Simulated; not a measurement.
C28O (cell with a defect)

Input file:

```
crystal:
  lattice:
    - [6.1663319712, 2.1360800542, 0.0]
    - [-1.2332663942, -6.4082401623, 0.0]
    - [0.0, 0.0, -8.4654495156]
  atoms:
    - { symbol: C, position: [0.1428571429, 0.7142857143, 0.75] }
    - { symbol: C, position: [0.5714285714, 0.8571428571, 0.75] }
    - { symbol: C, position: [0.2857142857, 0.4285714286, 0.75] }
    - { symbol: C, position: [0.0, 0.0, 0.75] }
    - { symbol: C, position: [0.7142857143, 0.5714285714, 0.75] }
    - { symbol: C, position: [0.4285714286, 0.1428571429, 0.75] }
    - { symbol: C, position: [0.8571428571, 0.2857142857, 0.75] }
    - { symbol: C, position: [0.1428571429, 0.7142857143, 0.25] }
    - { symbol: C, position: [0.5714285714, 0.8571428571, 0.25] }
    - { symbol: C, position: [0.2857142857, 0.4285714286, 0.25] }
    - { symbol: C, position: [0.0, 0.0, 0.25] }
    - { symbol: C, position: [0.7142857143, 0.5714285714, 0.25] }
    - { symbol: C, position: [0.4285714286, 0.1428571429, 0.25] }
    - { symbol: C, position: [0.8571428571, 0.2857142857, 0.25] }
    - { symbol: C, position: [0.0952380952, 0.4761904762, 0.75] }
    - { symbol: C, position: [0.5238095238, 0.619047619, 0.75] }
    - { symbol: C, position: [0.2380952381, 0.1904761905, 0.75] }
    - { symbol: C, position: [0.9523809524, 0.7619047619, 0.75] }
    - { symbol: C, position: [0.6666666667, 0.3333333333, 0.75] }
    - { symbol: C, position: [0.380952381, 0.9047619048, 0.75] }
    - { symbol: C, position: [0.8095238095, 0.0476190476, 0.75] }
    - { symbol: C, position: [0.3333333333, 0.6666666667, 0.25] }
    - { symbol: C, position: [0.7619047619, 0.8095238095, 0.25] }
    - { symbol: C, position: [0.4761904762, 0.380952381, 0.25] }
    - { symbol: C, position: [0.1904761905, 0.9523809524, 0.25] }
    - { symbol: C, position: [0.9047619048, 0.5238095238, 0.25] }
    - { symbol: C, position: [0.619047619, 0.0952380952, 0.25] }
    - { symbol: C, position: [0.0476190476, 0.2380952381, 0.25] }
    - { symbol: O, position: [0.9231898005, 0.8624834689, -0.0056000508] }
basis:
  ecutwfc: 420
  xc_grid: 2
kpoints:
  mp_grid: { grid: [4, 4, 3], shift: [0.0, 0.0, 0.0] }
hamiltonian:
  xc: pbe
scf:
  occupations: { method: gaussian, width: 0.1 }
output:
  forces: true
  stress: false
  eigenvalues: true
  write_density: true
  write_potential: true
  elf: true
  volumetric_format: npy
relax:
  adjacent_minimum: "off"
  f_tol: 0.02
  max_steps: 60
```

Launched as:

```sh
dft run input.yaml --threads 4 --pin off --max-ram 10240MiB --backend cpu --events-out ev --progress --plain --runs-dir out
```

The fields are those of the run's last geometry, not of the input's.

All numbers below come from DFT PBE, scalar-relativistic, plane waves, PAW.

The density is the valence pseudo-density of a PAW calculation; it isn't the true density close to the nuclei.

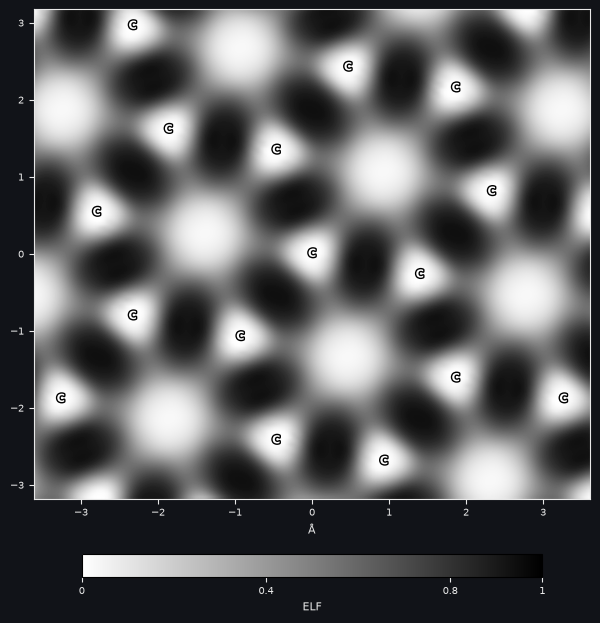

Figure 1. ELF on the (001) plane of the calculation cell.

What does the map show?

- The plane passes through C nuclei.
- C–C (1.42 Å): the ELF peaks at about 0.95 between the atoms (localised, covalent bonding).

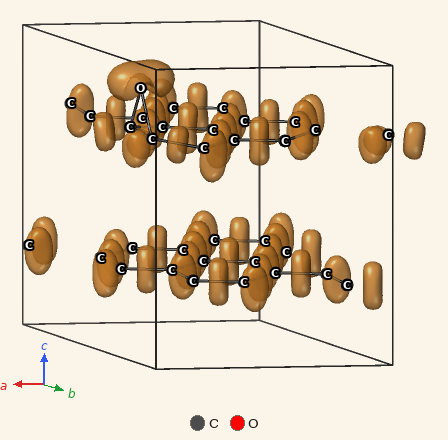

Figure 2. Isosurface of the ELF at 0.8 (orange), seen at an oblique angle. Only the valence region is drawn (cores and ρ < 0.01 e/Å³ removed). Sticks mark near contacts.

Describe the localisation domains.

The surface consists of 42 regions between bonded C–C atoms (shared pairs) and one lobe on O, pointing away from the bonds (lone pairs, which may merge into one lobe), counted in one cell of 29 atoms. Regions shared between cells count once.


C–C (1.39 Å): the ELF peaks at about 0.90 between the atoms; a covalent bond. C–O (1.46 Å): the ELF peaks at about 0.75 between the atoms; a polar covalent bond.

Run time: a run of the PBE relaxation behind this (29 atoms in its input) needed 4.3 min of wall time on 4 threads of Intel Xeon Platinum 8488C (Sapphire Rapids), with a peak memory of 1.4 GiB. The host was shared, so the time is rough. The program was a development build.
